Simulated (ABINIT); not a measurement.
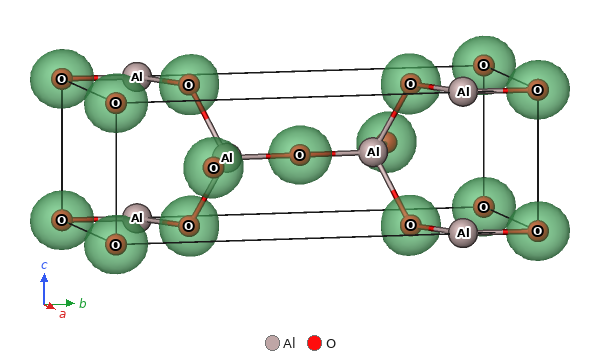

*Al₂O₃. Isosurface of the valence electron density at 1.5 e/Å³ (green), seen at an oblique angle. Sticks mark near contacts.*

Space group Pnnm; a structure from a database of computed crystals, not necessarily the ambient phase.

All numbers below come from ABINIT, Kohn-Sham DFT of a periodic cell, PBEsol, JTH PAW PBE v2.0.

Core electrons are frozen (PAW), and the valence fields are smoothed inside the atomic spheres.

```cif
data_structure
_symmetry_space_group_name_H-M 'P 1'
_symmetry_Int_Tables_number 1
_cell_length_a 4.6138
_cell_length_b 9.5633
_cell_length_c 3.1199
_cell_angle_alpha 90.000
_cell_angle_beta 90.000
_cell_angle_gamma 90.000
_cell_volume 137.66
loop_
_atom_site_label
_atom_site_type_symbol
_atom_site_fract_x
_atom_site_fract_y
_atom_site_fract_z
_atom_site_occupancy
Al1 Al 0.98298 0.82457 0.00000 1
Al2 Al 0.01702 0.17543 0.00000 1
Al3 Al 0.48298 0.67543 0.50000 1
Al4 Al 0.51702 0.32457 0.50000 1
O1 O 0.50000 0.50000 0.50000 1
O2 O 0.12364 0.75305 0.50000 1
O3 O 0.37636 0.25305 0.00000 1
O4 O 0.62364 0.74695 0.00000 1
O5 O 0.00000 0.00000 0.00000 1
O6 O 0.87636 0.24695 0.50000 1
```

> How is the density connected at this value?

At this value the density breaks into separate islands; it holds about 50 % of the electrons treated as valence. It bridges none of the near contacts. It is pinched off along the sampled Al–O (1.68 Å) and Al–O (1.82 Å) contacts. On the grid the lowest density along these lines, outside the cores, is 0.73 e/Å³ (Al–O, 1.68 Å) and 0.55 e/Å³ (Al–O, 1.82 Å).

> Does the calculation make it a metal, or give it a gap?

It is gapped, with a Kohn–Sham gap of 3.4 eV on the k-point mesh, an upper bound to the gap of this method.

The PBEsol band structure behind this (10 atoms in its input) took 30 min of wall time on one thread of Intel Xeon at 2.5 GHz (Skylake/Cascade Lake). The command was `abinit run.abi > log 2>&1`. The host was shared with other jobs.
